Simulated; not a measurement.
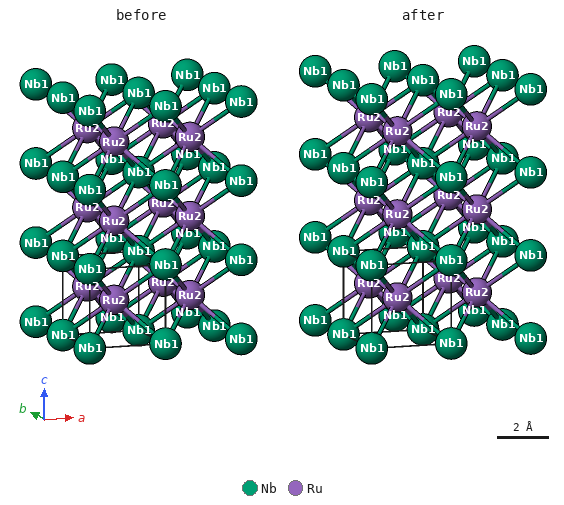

Left: a symmetric starting cell of NbRu. Right: the same structure after one change, at the same scale. A ball-and-stick model of the cell of the calculation, repeated 2 × 2 × 3 with one cell outlined, seen slightly off an axis.

All numbers below come from DFT PBE, scalar-relativistic, plane waves, PAW. Set-up: plane-wave cutoff 420 eV; k-point mesh 14 × 14 × 14; occupations gaussian; smearing width 0.1 eV; no spin polarisation.

Question: What distinguishes the right structure from the left one?

Answer: All lengths are scaled by +4.9 % (volume +15.6 %), the atoms keeping their fractional coordinates. No relaxation follows. The starting cell wasn't computed here and needn't be at equilibrium, so the pressure needn't be due to the change alone.

Question: How do the computed properties respond?

Answer: Some distances before and after: Nb–Ru 2.757 → 2.894 Å. The space group stays Pm-3m (No. 221). The pressure is −25.6 GPa (not all of it need come from the change, since the unchanged cell can be under pressure at this level too). All forces vanish by symmetry.

Cost: the PBE single point behind this (2 atoms in its input) took 6.8 s of wall time on one thread (processor not recorded). Command: `dft run input.yaml --threads 1 --pin off --max-ram 1331MiB --backend cpu --events-out ev --progress --plain --runs-dir out`. The program was a development build.
